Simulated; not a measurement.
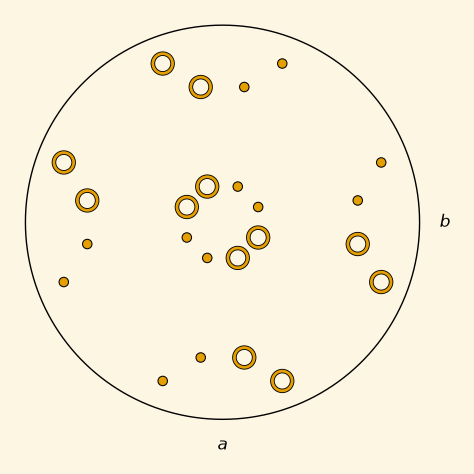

Stereographic projection: filled dots lie in the upper hemisphere, open rings in the lower. The c axis points at the viewer. The poles are all faces of one general form. Computed from the symmetry operations of a computed or model structure of composition SiGe.

> Identify the point group and its elements.

-43m (Td), order 24, cubic system: three −4 axes, four threefold axes, six mirror planes.

> Which physical properties does it allow?

It is not centrosymmetric; not polar, but piezoelectricity is allowed; it is not chiral.

The LDA single point behind this (2 atoms in its input) took 6.5 s of wall time on one thread (processor not recorded). The program was a development build.
